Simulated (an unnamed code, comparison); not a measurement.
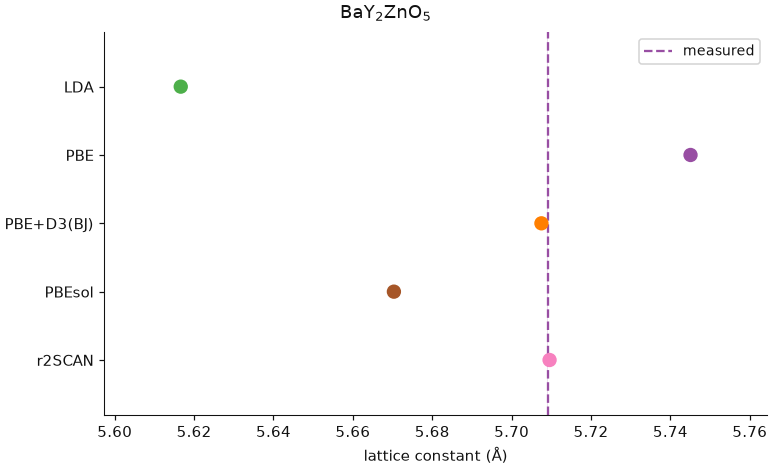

Lattice constant b (Pnma, standard setting) by several levels of theory beside the measured value for BaY₂ZnO₅, space group Pnma (No. 62).

The measurement: x-ray powder Rietveld refinement; solid-state synthesised powder.

Settings: LDA: 420 eV, k mesh 2×4×4, own relaxed cell; PBE: 420 eV, k mesh 2×4×4, own relaxed cell; PBE+D3(BJ): 420 eV, k mesh 2×4×4, own relaxed cell; PBEsol: 420 eV, k mesh 2×4×4, own relaxed cell; r2SCAN: 500 eV, k mesh 2×4×4, own relaxed cell.

The measured value is 5.70908 ± 0.00005 Å. Nearest: r2SCAN. From nearest to farthest: r2SCAN 5.710 (under 0.05 % off); PBE+D3(BJ) 5.708 (under 0.05 % off); PBE 5.745 (+0.6 %); PBEsol 5.670 (−0.7 %); LDA 5.617 (−1.6 %) (values in Å). The measurement lies within the span of the levels: LDA falls short and PBE overshoots, the usual pattern of over- and underbinding.

Computed with the unnamed code: density functional and related methods for the ideal system with static nuclei, beside a published experiment.

Keep in mind: about the measurement and the calculation: same quantity; the paper's c in Pbnm is b in Pnma, measured presumably at room temperature against static nuclei.

Notes kept with the whole set of runs made for this paper; some concern runs or levels that aren't shown here:
- Cells, moduli and phonons were computed without spin-orbit coupling.

Wall times with 36 atoms in the input, where recorded: PBE single point, 20 s; PBE cell relaxation, 4 min; PBE+D3(BJ) cell relaxation, 4 min; PBEsol cell relaxation, 4.1 min; LDA cell relaxation, 4.7 min; r2SCAN cell relaxation, 6.1 min. They ran on 8 threads of Arm Neoverse V2. Each time covers all that its run computed. The hosts were shared, so the times are rough. The unnamed code was a development build.
